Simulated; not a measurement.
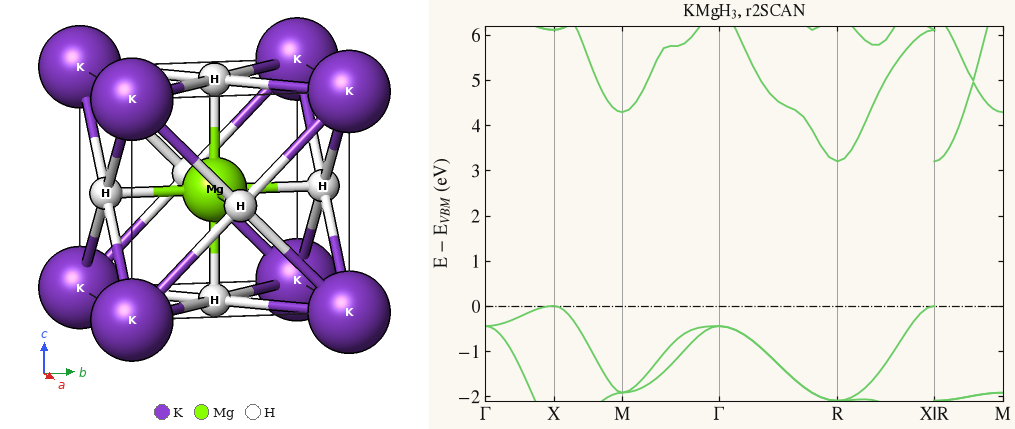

Describe the figure.

Band structure of KMgH₃, space group Pm-3m, 5 atoms in the cell, beside the structure. Level of theory: DFT r2SCAN, scalar-relativistic, plane waves, PAW, no spin polarisation, 6×6×6 k mesh, 500 eV cutoff, Gaussian smearing of 0.02 eV. Energies are counted from the top of the valence band.

The material is gapped. The gap along this path is 3.20 eV and indirect, from the valence-band top at X to the conduction-band bottom at R; the smallest direct gap is 5.30 eV, at R. The top valence level at X is a single band, not degenerate (spin aside).

Timing: the r2SCAN single point behind this (5 atoms in its input) took 2.5 min on one thread of Intel Xeon at 2.5 GHz (Skylake/Cascade Lake). The host was shared, and the program was a development build.
